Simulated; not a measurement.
# LiMnO2: one candidate structure

Where does LiMnO2 go from the start given, layered alpha-NaFeO2 type (R-3m, No. 166)?

The COD entry's cell or inner coordinates are ideal or old and differ from later refinements, so a difference from it is no clean test against experiment.

Program: an electronic-structure code. Level of theory: DFT PBE, scalar-relativistic, plane waves, PAW. These are calculated values, not measurements.

1 further run of the same task is left out (it didn't finish).

### Step 1. The starting structure

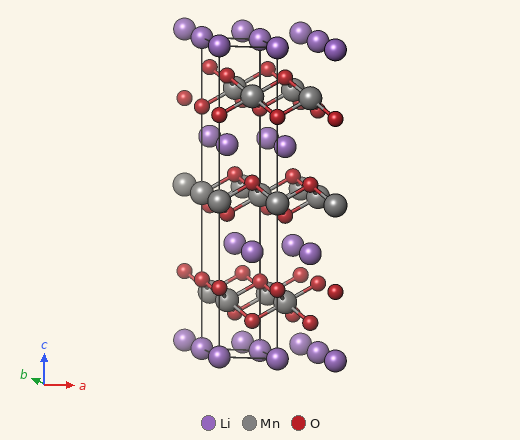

The starting structure, seen slightly off an axis (lithium purple, manganese grey, oxygen red). 2×2×1 cells are drawn. Atoms on the faces are drawn again on the opposite ones. The cell drawn here is the conventional one.

Structure file:

```
CELL_PARAMETERS angstrom
1.44028 0.83154 5.06823
-1.44028 0.83154 5.06823
0.00000 -1.66309 5.06823
ATOMIC_POSITIONS crystal
Li 0.00000 0.00000 0.00000
Mn 0.50000 0.50000 0.50000
O 0.22200 0.22200 0.22200
O 0.77800 0.77800 0.77800
```

### Step 2. Quick check of gap, pressure and forces

Input file input.yaml:

```yaml
crystal:
  lattice:
    - [1.4402780971, 0.831544947, 5.068229338]
    - [-1.4402780971, 0.831544947, 5.068229338]
    - [0.0, -1.6630898942, 5.068229338]
  atoms:
    - { symbol: Li, position: [0.0, 0.0, 0.0] }
    - { symbol: Mn, position: [0.5, 0.5, 0.5], spin: 4.0 }
    - { symbol: O, position: [0.222, 0.222, 0.222] }
    - { symbol: O, position: [0.778, 0.778, 0.778] }
basis:
  ecutwfc: 420
kpoints:
  mp_grid: { grid: [6, 6, 6] }
hamiltonian:
  xc: pbe
scf:
  occupations: { method: gaussian, width: 0.1 }
  lower_state_search: "off"
output:
  forces: true
  stress: true
  eigenvalues: true
  populations: true
magnetization:
  spin_polarized: true
```

Started as:

```bash
> dft run input.yaml --threads 1 --pin off --max-ram 2560MiB --backend cpu --events-out ev --progress --plain --runs-dir out
```

Standard output (excerpt; [...] marks lines left out):

```text
Warning: RAYON_NUM_THREADS=1 ignored (pool sized by the plan → 1); use --threads N
[...]
Pseudopotentials: kind: paw
Pseudopotential: Li, paw, valence charge 3, recommended cutoff 420 eV (normal), Li.paw
Pseudopotential: Mn, paw, valence charge 15, recommended cutoff 420 eV (normal), Mn.paw
Pseudopotential: O, paw, valence charge 6, recommended cutoff 420 eV (normal), O.paw
Functional definition: PBE
[...]
Crystal: 4 atoms, lattice volume = 36.420 Å³
Basis set: ecut = 420 eV, 695 PW (Γ), FFT grids on a1−a3, a2−a3, a3, exchange–correlation on 40×40×72 points (8 copies of the dense FFT grid, shifted against one another)
Bands: 21, of which v1, the nominal top of the filled ones, is band 15 counted from 1 (14 counted from 0)
Symmetry: 12 space group operations
Space group: R-3m (ITA 166), of the structure as read, at distance tolerance 3.3e-5 Å
Magnetic group: BNS 166.97 (UNI 1327), of the structure as read, at distance tolerance 3.3e-5 Å
k-points: 32 of 216
[...]
Starting moments: Σ|m| = 4 μB on 1 of 4 sites
[...]
SCF iter   1: F=—  HF=-5242.065269 eV  |F-HF|=—  |Δ(HF+E_count)|=         —  Δρ=2.20e-1 (↑7.74e-2 ↓2.20e-1)  dr2=2.71e1  dr2_m=2.64e0  M=2.022 μB ∫|m|=2.259 μB  β_m=0.30  ethr=3.10e-3  ⟨swp⟩=4.2  Hψ=5071  notcnv=0
[...]
spin=Collinear: Kerker preconditioning applied to the charge; magnetization (m = ρ↑ − ρ↓) channel mixes plain (no charge-response kernel on spin).
[...]
SCF converged after 14 iterations
an eigenvalue changed by more than its tolerance at an iteration that met the thresholds in force, so the SCF went on 1 time: the last check found none over its tolerance
Magnetization: 2.0000 μB (16.0000 up, 14.0000 down)
Absolute magnetization: 2.0320 μB (∫|ρ↑−ρ↓|, with the PAW one-centre terms)
Spin contamination: 0.0165 ħ² per cell (⟨S²⟩ above its minimum at these occupations)
Per-site moments (μB) at R_I (Å): [(-0.00043285106875286093, 0.9788861612314885), (1.6106514565951215, 0.7688116473621066), (0.04790844786099171, 0.7688116473621066), (0.047908447860991805, 0.7688116473621066)]
Free energy (F): -5239.360673 eV
[...]
E sigma→0 (E₀):  -5239.356260 eV
Entropy (-TS):   -0.008826 eV (-2.206 meV/atom)
Fermi energy:    11.888040 eV
[...]
--- Forces (eV/Å), atoms counted from 1 ---
  atom   1  Li     0.00000000     0.00000000     0.00000000
  atom   2  Mn    -0.00000000     0.00000000    -0.00000000
  atom   3  O      0.00000000    -0.00000000     4.72734472
  atom   4  O     -0.00000000     0.00000000    -4.72734472
[...]
--- Stress (GPa, compression-positive) ---
       26.377779       0.000000       0.000000
        0.000000      26.377779       0.000000
        0.000000       0.000000      13.278795
  P = ⅓ Tr σ = 22.0115 GPa (220.115 kbar)
--- Band table (eV; the first three rows and the last of 64) ---
[... band rows left out ...]
[...]
--- Löwdin populations: 4 sites ---
  site symbol       q [e]    m [muB]
     0     Li      2.2907     0.0025
     1     Mn     13.9987     1.8576
     2      O      6.7767     0.0689
     3      O      6.7767     0.0689
  spilling = 0.005237 (of n_electrons = 30.000000)
```

It took 5.9 s on 1 thread of Arm Neoverse V2, shared host; peak memory 0.31 GiB.

Per atom:

```
atom  moment in the atom's sphere (μB)  Löwdin electrons
 Li1                              0.00              2.29
 Mn2                              1.61             14.00
  O3                              0.05              6.78
  O4                              0.05              6.78
```

The Löwdin counts miss 0.16 of the 30 electrons, which the atomic orbitals do not span, so they are no charges.

Read-out: pressure 22.0 GPa, largest force 4.73 eV/Å, gap on this mesh none (metal). With stress or forces this large, a rough relaxation on a coarse mesh goes ahead of the careful one.

### Step 3. A loose first relaxation

Edit input.yaml of step 2 so:

```diff
@@ -7,3 +7,3 @@
     - { symbol: Li, position: [0.0, 0.0, 0.0] }
-    - { symbol: Mn, position: [0.5, 0.5, 0.5], spin: 4.0 }
+    - { symbol: Mn, position: [0.5, 0.5, 0.5], spin: 1.77 }
     - { symbol: O, position: [0.222, 0.222, 0.222] }
@@ -26 +26,6 @@
   spin_polarized: true
+relax:
+  adjacent_minimum: "off"
+  f_tol: 0.04
+  max_steps: 70
+  cell: { stress_tol: 0.4 }
```

Started as:

```bash
> dft run input.yaml --threads 1 --pin off --max-ram 2560MiB --backend cpu --events-out ev --progress --plain --runs-dir out
```

Standard output:

```text
Warning: RAYON_NUM_THREADS=1 ignored (pool sized by the plan → 1); use --threads N
basis.fft_grid_basis auto: the FFT boxes are laid along the combinations [[1, 0, -1], [0, 1, -1], [0, 0, 1]] of the cell's own vectors, 2.881, 2.881 and 5.334 Å long. The dense box has 20×20×36 points. Along the cell's own vectors, as sized, it would have 36×36×36, 3.24 times as many. Of the 12 symmetry operations that the crystal satisfies within crystal.symmetry.tolerance (time reversal apart; of a slab, those that keep its plane) the dense box along the cell's own vectors carries 12, and the one as laid loses 8 of those. basis.fft_grid_basis: typed keeps the cell's own vectors: state it where this run's energies or levels are differenced outside the engine with another run's, or held beside a run that keeps those vectors.
Engine: dft, aarch64-unknown-linux-gnu
[... 5 set-up lines as earlier in the session ...]
  parameter kappa = 0.804
  parameter beta = 0.06672455060314922
  exchange = pbe_x(kappa = kappa, mu = beta*pi^2/3)
  correlation = pbe_c(beta = beta)
Crystal: 4 atoms, lattice volume = 36.420 Å³
Basis set: ecut = 420 eV, 695 PW (Γ), FFT grids on a1−a3, a2−a3, a3, exchange–correlation on 40×40×72 points (8 copies of the dense FFT grid, shifted against one another)
Bands: 20, of which v1, the nominal top of the filled ones, is band 15 counted from 1 (14 counted from 0)
[... 2 set-up lines as earlier in the session ...]
Magnetic group: BNS 166.97 (UNI 1327), of the structure as read, at distance tolerance 3.3e-5 Å
k-points: 32 of 216
Non-local potential: Li, projectors of the file, l = 0: 3, l = 1: 2, l = 2: 1
Non-local potential: Mn, projectors of the file, l = 0: 3, l = 1: 2, l = 2: 3, l = 3: 1
Non-local potential: O, projectors of the file, l = 0: 2, l = 1: 2, l = 2: 1
PAW form: soft (Blöchl's): semilocal exchange-correlation on the pseudo side does not see the compensation charge
PAW one-centre angular grid: Li, 110 points (default); XC on 64 Gauss nodes
PAW one-centre angular grid: Mn, 590 points (default); XC on 64 Gauss nodes
PAW one-centre angular grid: O, 110 points (default); XC on 64 Gauss nodes
Initial density: superposition of atomic densities (chi_scale 0.1, normalization cell, long waves kept (reshape's long-wave potential 0.01 eV rms))
Starting moments: Σ|m| = 1.77 μB on 1 of 4 sites
Initial wavefunctions: pseudopotential atomic-orbital guess
Functional: x = pbe(κ = 0.804, μ = 0.2195149727645171), c = pbe(β = 0.06672455060314922)
SCF iter   1: F=—  HF=-5243.089838 eV  |F-HF|=—  |Δ(HF+E_count)|=         —  Δρ=1.83e-1 (↑1.42e-1 ↓1.83e-1)  dr2=3.79e1  dr2_m=1.86e-1  M=1.493 μB ∫|m|=1.493 μB  β_m=0.30  ethr=3.10e-3  ⟨swp⟩=3.9  Hψ=4869  notcnv=0
preconditioner: auto → Kerker (q_TF=auto, 2.642 Å⁻¹)  [metal: Δε(μ)=0.037 eV  Ē_g=10.674 eV  σ=0.100 eV  W_gap=0.20  n_scr=10 (ndim 8)  ℏωp=27.5 eV  f_vac=0.000  D(μ)=3.02/eV (n_scr^D=36)]
spin=Collinear: Kerker preconditioning applied to the charge; magnetization (m = ρ↑ − ρ↓) channel mixes plain (no charge-response kernel on spin).
SCF iter   2: F=—  HF=-5239.471348 eV  |F-HF|=—  |Δ(HF+E_count)|=    3.62e0  Δρ=5.89e-2 (↑5.66e-2 ↓5.89e-2)  dr2=2.18e0  dr2_m=2.65e-1  M=2.000 μB ∫|m|=2.007 μB  β_m=1.00  ethr=3.10e-3  ⟨swp⟩=3.2  Hψ=3428  notcnv=0  defer=21
SCF iter   3: F=—  HF=-5239.234777 eV  |F-HF|=—  |Δ(HF+E_count)|=   2.37e-1  Δρ=2.83e-2 (↑2.83e-2 ↓2.65e-2)  dr2=7.75e-1  dr2_m=4.26e-3  M=2.000 μB ∫|m|=2.021 μB  β_m=1.00  ethr=3.10e-3  ⟨swp⟩=2.9  Hψ=2726  notcnv=0  defer=19
SCF iter   4: F=—  HF=-5239.331240 eV  |F-HF|=—  |Δ(HF+E_count)|=   9.65e-2  Δρ=1.82e-2 (↑1.82e-2 ↓1.76e-2)  dr2=4.43e-1  dr2_m=1.48e-3  M=2.000 μB ∫|m|=2.025 μB  β_m=0.30  ethr=2.58e-3  ⟨swp⟩=3.1  Hψ=2721  notcnv=0  defer=18
Mixer restart at iter 4: flushing history
spin-set hold released at iteration 4 (site moments contracting): the magnetisation degrees of freedom join the quasi-Newton model from the next iteration; the mixer history was flushed
SCF iter   5: F=—  HF=-5239.310898 eV  |F-HF|=—  |Δ(HF+E_count)|=   2.03e-2  Δρ=7.58e-3 (↑7.58e-3 ↓6.98e-3)  dr2=8.05e-2  dr2_m=1.26e-3  M=2.000 μB ∫|m|=2.028 μB  β_m=0.35  ethr=1.48e-3  ⟨swp⟩=2.1  Hψ=1743  notcnv=0  defer=20
SCF iter   6: F=—  HF=-5239.343407 eV  |F-HF|=—  |Δ(HF+E_count)|=   3.25e-2  Δρ=5.16e-3 (↑5.16e-3 ↓5.04e-3)  dr2=5.38e-2  dr2_m=9.54e-4  M=2.000 μB ∫|m|=2.029 μB  β_m=0.67  ethr=2.68e-4  ⟨swp⟩=1.8  Hψ=1778  notcnv=0  defer=17
SCF iter   7: F=—  HF=-5239.362550 eV  |F-HF|=—  |Δ(HF+E_count)|=   1.91e-2  Δρ=1.78e-3 (↑1.66e-3 ↓1.78e-3)  dr2=1.09e-2  dr2_m=1.13e-4  M=2.000 μB ∫|m|=2.031 μB  β_m=0.79  ethr=1.79e-4  ⟨swp⟩=2.3  Hψ=1953  notcnv=0  defer=17
SCF iter   8: F=—  HF=-5239.361458 eV  |F-HF|=—  |Δ(HF+E_count)|=   1.09e-3  Δρ=1.16e-3 (↑1.16e-3 ↓1.12e-3)  dr2=4.31e-3  dr2_m=2.99e-6  M=2.000 μB ∫|m|=2.031 μB  β_m=0.85  ethr=3.64e-5  ⟨swp⟩=2.1  Hψ=1757  notcnv=0  defer=17
SCF iter   9: F=—  HF=-5239.360662 eV  |F-HF|=—  |Δ(HF+E_count)|=   7.95e-4  Δρ=3.51e-4 (↑3.36e-4 ↓3.51e-4)  dr2=1.39e-4  dr2_m=1.88e-5  M=2.000 μB ∫|m|=2.032 μB  β_m=0.93  ethr=1.44e-5  ⟨swp⟩=2.2  Hψ=1652  notcnv=0  defer=17
SCF iter  10: F=—  HF=-5239.360697 eV  |F-HF|=—  |Δ(HF+E_count)|=   3.48e-5  Δρ=1.72e-4 (↑1.38e-4 ↓1.72e-4)  dr2=3.01e-5  dr2_m=6.15e-7  M=2.000 μB ∫|m|=2.032 μB  β_m=0.96  ethr=4.64e-7  ⟨swp⟩=2.2  Hψ=1829  notcnv=0  defer=17
SCF iter  11: F=—  HF=-5239.360672 eV  |F-HF|=—  |Δ(HF+E_count)|=   2.58e-5  Δρ=3.90e-5 (↑3.61e-5 ↓3.90e-5)  dr2=1.20e-6  dr2_m=7.26e-8  M=2.000 μB ∫|m|=2.032 μB  β_m=0.98  ethr=1.00e-7  ⟨swp⟩=2.2  Hψ=1773  notcnv=0  defer=17
SCF iter  12: F=—  HF=-5239.360673 eV  |F-HF|=—  |Δ(HF+E_count)|=   1.03e-6  Δρ=2.14e-5 (↑2.14e-5 ↓1.53e-5)  dr2=3.44e-7  dr2_m=7.09e-9  M=2.000 μB ∫|m|=2.032 μB  β_m=0.99  ethr=4.00e-9  ⟨swp⟩=2.1  Hψ=1915  notcnv=0  defer=17
SCF iter  13: F=-5239.360673 eV  HF=-5239.360673 eV  |F-HF|=2.26e-8  |Δ(HF+E_count)|=   5.95e-8  Δρ=6.24e-6 (↑6.24e-6 ↓5.26e-6)  dr2=4.20e-8  dr2_m=1.73e-10  M=2.000 μB ∫|m|=2.032 μB  ethr=3.33e-10  ⟨swp⟩=6.0  Hψ=6051  notcnv=0
SCF 1 converged in 13 iterations: F = -5239.360673 eV  dr2 = 4.20e-8
relax step   1: F+E_penalty+E_count = -5239.36067260 eV  Δ(F+E_penalty+E_count) = +0.000e0 eV  max|allowed force component| = 4.727e0 eV/Å  Δτ_max = 0.0000 Å  P = +22.011 GPa  Ω = 36.420 Å³  (13 SCF iters, dr2 threshold 1.00e-7 eV, accepted)
[... from here on, the SCF cycles and remarks between the steps are left out ...]
relax step   2: F+E_penalty+E_count = -5240.27046817 eV  Δ(F+E_penalty+E_count) = -9.098e-1 eV  max|allowed force component| = 2.717e0 eV/Å  Δτ_max = 0.1421 Å  P = +11.015 GPa  Ω = 34.745 Å³  energy of the carried Pulay correction = +6.917e-3 eV  (8 SCF iters, dr2 threshold 4.00e-7 eV, accepted)
relax step   3: F+E_penalty+E_count = -5240.68037387 eV  Δ(F+E_penalty+E_count) = -4.099e-1 eV  max|allowed force component| = 2.015e-1 eV/Å  Δτ_max = 0.1859 Å  P = +1.805 GPa  Ω = 33.096 Å³  energy of the carried Pulay correction = +1.405e-2 eV  (9 SCF iters, dr2 threshold 4.00e-7 eV, accepted)
relax step   4: F+E_penalty+E_count = -5240.68636150 eV  Δ(F+E_penalty+E_count) = -5.988e-3 eV  max|allowed force component| = 7.974e-2 eV/Å  Δτ_max = 0.0231 Å  P = +0.475 GPa  Ω = 33.663 Å³  energy of the carried Pulay correction = +1.156e-2 eV  (7 SCF iters, dr2 threshold 4.00e-7 eV, accepted)
relax step   5: F+E_penalty+E_count = -5240.68665579 eV  Δ(F+E_penalty+E_count) = -2.943e-4 eV  max|allowed force component| = 1.492e-2 eV/Å  Δτ_max = 0.0034 Å  P = +0.122 GPa  Ω = 33.668 Å³  energy of the carried Pulay correction = +1.154e-2 eV  (5 SCF iters, dr2 threshold 4.00e-7 eV, accepted)
relax step   6: F+E_penalty+E_count = -5240.67908245 eV  Δ(F+E_penalty+E_count) = +7.573e-3 eV  max|allowed force component| = 1.428e-2 eV/Å  Δτ_max = 0.0000 Å  P = -0.278 GPa  Ω = 33.668 Å³  stress off target by 4.57e-1 GPa  SCF on the basis re-selected at this cell (its energy is not comparable with the rows above)  (6 SCF iters)
relax step   7: F+E_penalty+E_count = -5240.67962698 eV  Δ(F+E_penalty+E_count) = -5.445e-4 eV  max|allowed force component| = 1.766e-4 eV/Å  Δτ_max = 0.0024 Å  P = +0.002 GPa  Ω = 33.580 Å³  energy of the carried Pulay correction = +4.017e-4 eV  (4 SCF iters, dr2 threshold 4.00e-7 eV, accepted)
relax step   8: F+E_penalty+E_count = -5240.67928681 eV  Δ(F+E_penalty+E_count) = +3.402e-4 eV  max|allowed force component| = 5.968e-5 eV/Å  Δτ_max = 0.0000 Å  P = -0.011 GPa  Ω = 33.580 Å³  stress off target by 4.59e-2 GPa  SCF on the basis re-selected at this cell (its energy is not comparable with the rows above)  (6 SCF iters)
basis re-selected at this cell: Δ(F+E_penalty+E_count) = +3.402e-4 eV, ΔP = -0.013 GPa vs the last step (what re-selecting the basis moved, of the pressure what is left beyond the Pulay correction that the steps carried, after the strain that the cell walked since its last selection, with what the two solves' SCF thresholds leave and, on support functions, any second-order correction that the steps lacked; it is no measure of the basis error at this ecutwfc). This SCF's stress stands 4.59e-2 GPa from its target on what of the cell is left free (relax.cell.stress_tol is 4.00e-1 GPa) and its largest allowed force component is 5.97e-5 eV/Å (relax.f_tol is 4.00e-2 eV/Å): within both
SCF converged after 6 iterations
Magnetization: 2.0000 μB (16.0000 up, 14.0000 down)
Absolute magnetization: 2.0326 μB (∫|ρ↑−ρ↓|, with the PAW one-centre terms)
Spin contamination: 0.0187 ħ² per cell (⟨S²⟩ above its minimum at these occupations)
Per-site moments (μB) at R_I (Å): [(-0.000540427919956325, 0.8663904577783812), (1.7241626928117757, 0.812633200499336), (0.027054373061820583, 0.812633200499336), (0.027054373061820756, 0.8126332004993363)]
Free energy (F): -5240.679287 eV
Harris-Foulkes:  -5240.679287 eV  (|F-HF|=4.00e-11)
Internal energy: -5240.668615 eV  (E = F + TS)
E sigma→0 (E₀):  -5240.673951 eV
Entropy (-TS):   -0.010672 eV (-2.668 meV/atom)
Fermi energy:    12.017859 eV
--- Per-component energies (eV) ---
  E_band       = -340.940976
  E_kinetic    = 678.245381
  E_local      = -3165.790807  (includes V_loc(G=0)·N_el)
  E_nonlocal   = 304.412230
  E_hartree    = 1285.479551
  E_xc         = -273.168622
  E_vxc        = -349.347834  (∫ρ·V_xc dr)
  E_paw        = -1635.648583  (= ΣΔE_a)
  E_vpaw       = -379.424307  (= ΣTr[D̂ρ^β])
  E_aug_tail   = 0.004790  (compensation charges beyond the density's cutoff)
  E_ewald      = -2434.202555
  E_smearing   = -0.010672  (= −TS)
  E_closure    = -0.000000  (closes the sum)
  Σ components = -5240.679287   (vs F -5240.679287, Δ=0.00e0)
--- Forces (eV/Å), atoms counted from 1 ---
  atom   1  Li     0.00000000     0.00000000    -0.00000000
  atom   2  Mn     0.00000000     0.00000000     0.00000000
  atom   3  O      0.00000000     0.00000000    -0.00005968
  atom   4  O     -0.00000000    -0.00000000     0.00005968
  max |Σ_I F_I| component: 4.63e-18 eV/Å
--- Stress (GPa, compression-positive) ---
        0.006408       0.000000       0.000000
        0.000000       0.006408       0.000000
        0.000000       0.000000      -0.045921
  P = ⅓ Tr σ = -0.0110 GPa (-0.110 kbar)
--- Band table (eV; the first three rows and the last of 64) ---
  k-point 0 ↑: bands = ["-69.3145", "-38.0524", "-38.0524", "-37.9329", "-33.9078", "-9.0372", "-7.5927", "3.7324", "5.8255", "5.8255", "8.3698", "8.7127", "8.7127", "9.6457", "9.6457", "10.3624", "13.1619", "13.1619", "16.2138", "18.4865"]
  k-point 1 ↑: bands = ["-69.3093", "-38.0967", "-38.0626", "-37.9250", "-33.8992", "-8.7331", "-7.5593", "4.1440", "5.3112", "5.9789", "7.1252", "7.9978", "8.4597", "9.8290", "10.2219", "10.5586", "12.6818", "13.0827", "17.2888", "19.8556"]
  k-point 2 ↑: bands = ["-69.2989", "-38.1843", "-38.0827", "-37.9090", "-33.8821", "-8.0666", "-7.4878", "4.4508", "5.1629", "5.3526", "6.0762", "7.5741", "7.5802", "9.6476", "10.4417", "10.7856", "12.7909", "13.1063", "19.1344", "21.3636"]
  k-point 31 ↓: bands = ["-67.2099", "-36.0558", "-35.9066", "-35.9066", "-33.9058", "-8.8168", "-7.7442", "5.1427", "6.3657", "6.3657", "6.8966", "8.6876", "8.6876", "11.5989", "11.5989", "12.5140", "14.1195", "14.1195", "17.6617", "18.8139"]
--- Relaxed structure (6 steps of the walk, 6 accepted, 2 SCFs on fresh bases) ---
  F+E_penalty+E_count = -5240.67928681 eV   max|allowed force component| = 5.968e-5 eV/Å   (the final SCF, on the basis selected at the relaxed cell)
  cell:  # Å, volume = 33.5798 Å³
    - [1.4162449567741542, 0.8176694070002223, 4.832927809676191]
    - [-1.4162449567741542, 0.8176694070002223, 4.832927809676191]
    - [3.18714823952974e-33, -1.6353388140958016, 4.832927809660058]
  atoms:
    - { symbol: Li, position: [7.130709774565322e-21, 7.130709774565132e-21, 7.130709736664051e-21] }
    - { symbol: Mn, position: [0.5000000000000001, 0.5000000000000001, 0.5000000000000001] }
    - { symbol: O, position: [0.24242985598357894, 0.24242985598357894, 0.24242985598357894] }
    - { symbol: O, position: [0.757570144016421, 0.757570144016421, 0.7575701440164212] }
--- Löwdin populations: 4 sites ---
  site symbol       q [e]    m [muB]
     0     Li      2.2642     0.0024
     1     Mn     13.9316     1.9279
     2      O      6.8276     0.0360
     3      O      6.8276     0.0360
  spilling = 0.004965 (of n_electrons = 30.000000)
```

It took 28 s on 1 thread of Arm Neoverse V2, shared host; peak memory 0.33 GiB.

Relaxation path:

```csv
step,energy from step 1 (eV/cell),largest force component (eV/Å),pressure (GPa),volume (Å³)
1,0.0000,4.7273,22.01,36.42
2,-0.9098,2.7172,11.02,34.74
3,-1.3197,0.2015,1.80,33.10
4,-1.3257,0.0797,0.48,33.66
5,-1.3260,0.0149,0.12,33.67
6,-1.3184,0.0143,-0.28,33.67
7,-1.3190,0.0002,0.00,33.58
8,-1.3186,0.0001,-0.01,33.58
```

Step 1 is the start. Steps 6, 8 each repeat the geometry before them on a plane-wave basis chosen anew, so the energy can jump there without any move.

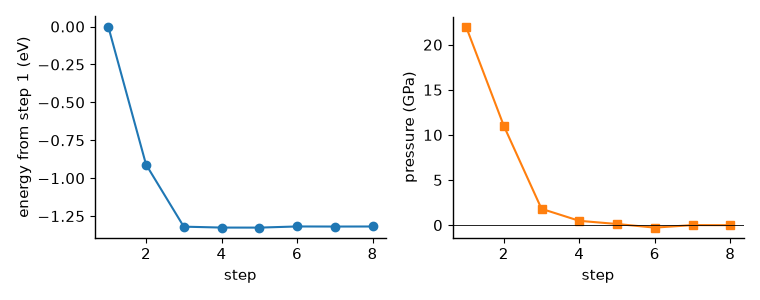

Energy and pressure along the relaxation.

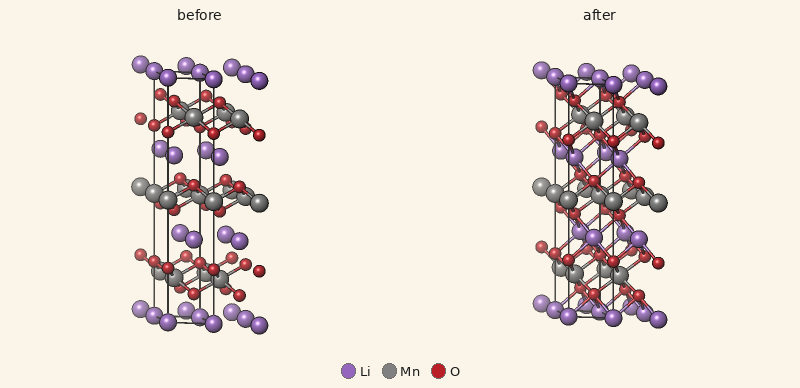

Before and after, at one scale.

Lengths and angles in the start's conventional setting:

|  | before | after | change |
| --- | --- | --- | --- |
| a (Å) | 2.881 | 2.832 | -1.7 % |
| b (Å) | 2.881 | 2.832 | -1.7 % |
| c (Å) | 15.205 | 14.499 | -4.6 % |
| volume (Å³/atom) | 9.10 | 8.39 | -7.8 % |
| shortest distance (Å) | 1.864 | 1.970 | +5.7 % |
| space group (0.01 Å) | R-3m | R-3m | same |

Forces and stress were held to the start's 12 operations: a distortion of lower symmetry was not tested.

By site:

```
atom  moment in the atom's sphere (μB)  Löwdin electrons
 Li1                              0.00              2.26
 Mn2                              1.72             13.93
  O3                              0.03              6.83
  O4                              0.03              6.83
```

(Part 1 of 2 ends here.)
